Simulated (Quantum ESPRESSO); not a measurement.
**A series of single points on Ga**

System: Ga (I4/mmm, 1 atom in the cell).
Method: Kohn-Sham DFT of a periodic cell, PBEsol, GBRV 1.5 PBEsol, no spin polarisation (Quantum ESPRESSO 7.5).

The 7 runs differ only in the geometry, by an even scaling of the cell at fixed fractional positions. The structure derives from a Materials Project entry.

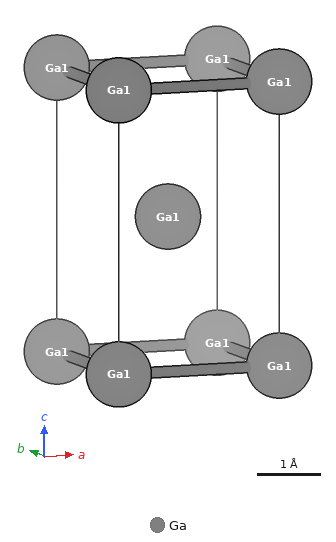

Figure 1. The structure of run 4 (ball-and-stick view of the cell 2 times as large as that of the calculation, set on its symmetry axes, seen slightly off an axis; atoms are numbered from 1 in the order of the input).

### Input of run 4
```
&CONTROL
  calculation = 'scf'
  prefix = 'pwscf'
  outdir = './tmp'
  pseudo_dir = './pseudo'
  tprnfor = .true.
  tstress = .true.
  disk_io = 'low'
/
&SYSTEM
  ibrav = 0
  celldm(1) = 8
  nat = 1
  ntyp = 1
  ecutwfc = 56
  ecutrho = 448
  nbnd = 16
  occupations = 'smearing'
  smearing = 'fd'
  degauss = 0.00367493
/
&ELECTRONS
  conv_thr = 2d-10
  electron_maxstep = 120
  mixing_beta = 0.5
/
ATOMIC_SPECIES
Ga    69.7230 ga_pbesol_v1.4.uspp.F.UPF
CELL_PARAMETERS alat
 -0.3270168034158   0.3270168034158   0.5459475079615
  0.3270168034158  -0.3270168034158   0.5459475079615
  0.3270168034158   0.3270168034158  -0.5459475079615
ATOMIC_POSITIONS crystal
Ga     0.0000000000    0.0000000000    0.0000000000
K_POINTS automatic
13 13 13 0 0 0
```

### File pp_density.in of run 4
```
&INPUTPP
  prefix = 'pwscf'
  outdir = './tmp'
  filplot = 'density.dat'
  plot_num = 0
/
&PLOT
  nfile = 1
  filepp(1) = 'density.dat'
  iflag = 3
  output_format = 6
  fileout = 'density.cube'
/
```

### File pp_potential.in of run 4
```
&INPUTPP
  prefix = 'pwscf'
  outdir = './tmp'
  filplot = 'potential.dat'
  plot_num = 11
/
&PLOT
  nfile = 1
  filepp(1) = 'potential.dat'
  iflag = 3
  output_format = 6
  fileout = 'potential.cube'
/
```

Command:
```bash
OMP_NUM_THREADS=1 mpirun -n 2 pw.x -nk 2 -in pw.in > pw.out
OMP_NUM_THREADS=1 mpirun -n 1 pp.x -in pp_density.in > pp_density.out
OMP_NUM_THREADS=1 mpirun -n 1 pp.x -in pp_potential.in > pp_potential.out
```

Lattice vectors (Å) and fractional positions of run 4:
```
  -1.384399    1.384399    2.311224
   1.384399   -1.384399    2.311224
   1.384399    1.384399   -2.311224
Ga  0.000000  0.000000  0.000000
```

Run 2 has the same physical settings and fractional positions; its lattice vectors (Å) are:
```
  -1.365688    1.365688    2.279987
   1.365688   -1.365688    2.279987
   1.365688    1.365688   -2.279987
```

### Results, with one run withheld

| run | volume per atom (Å³) | free energy per atom, from the lowest run given (meV) | pressure (GPa) |
| --- | --- | --- | --- |
| 1 | 16.655 | 12.74 | 4.22 |
| 2 | 17.010 | ? | ? |
| 3 | 17.364 | 1.02 | 0.99 |
| 4 | 17.718 | 0.00 | −0.25 |
| 5 | 18.073 | 1.70 | −1.49 |
| 6 | 18.427 | 5.78 | −2.43 |
| 7 | 18.781 | 11.93 | −3.26 |

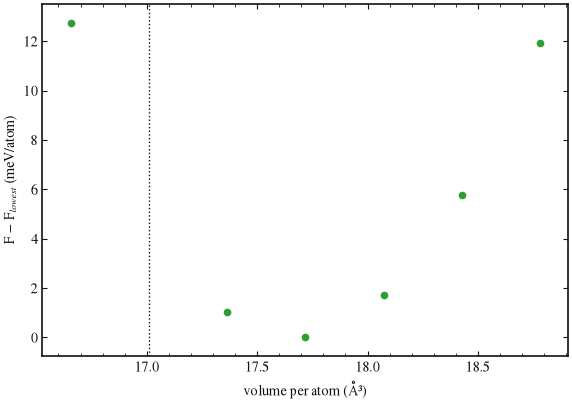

Figure 2. Free energy per atom of the runs given; the dotted line marks run 2.

Estimate the energy of run 2 from the others.

A cubic polynomial in V^(−2/3) (the Birch–Murnaghan form), fitted to the 6 runs given, misses them by under 0.01 meV per atom. With x = V^(−2/3) − 0.14661 Å⁻², it reads F = 0.20779 − 574 x + 3.5064e+05 x² + 1.7806e+06 x³ (meV per atom). At run 2 it gives 5.11 meV per atom, and the run itself gives 5.14. The slope of the fit gives a pressure −dF/dV of 2.61 GPa there, and the run prints 2.46 GPa. The two needn't agree exactly: the fit is approximate, and the printed stress carries an error of its own. The fit has its minimum at 17.666 Å³ per atom, where V d²F/dV² gives 62.2 GPa. Cell shape and fractional positions are held, so this is the stiffness under even scaling; the relaxed bulk modulus wasn't computed.

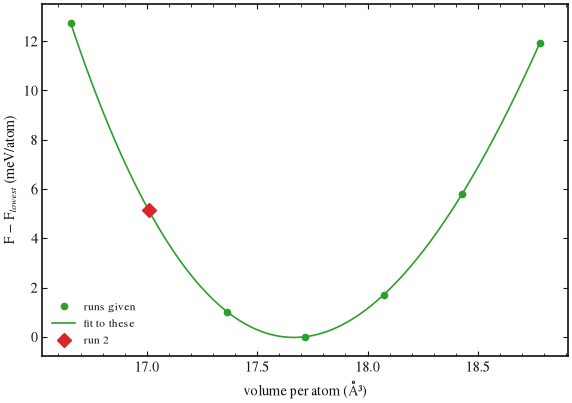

Figure 3. The fit and the withheld run.

### Some lines of the output (run 2)
```
[...]
     total energy              =    -410.66613289 Ry
     total energy              =    -414.87563257 Ry
     total energy              =    -414.93009462 Ry
     total energy              =    -414.99164942 Ry
     total energy              =    -414.99239337 Ry
     total energy              =    -414.99278611 Ry
     total energy              =    -414.99278986 Ry
     total energy              =    -414.99278996 Ry
     total energy              =    -414.99278995 Ry
     the Fermi energy is    12.5422 ev
!    total energy              =    -414.99278996 Ry
     The total energy is F=E-TS. E is the sum of the following terms:
     Computing stress (Cartesian axis) and pressure
          total   stress  (Ry/bohr**3)                   (kbar)     P=       24.63
```

Timing: 7 timed runs behind this (PBEsol single point) took 22 to 27 s of wall time each (median 23 s), on 2 MPI ranks of Arm Neoverse V2. The hosts were shared with other jobs.
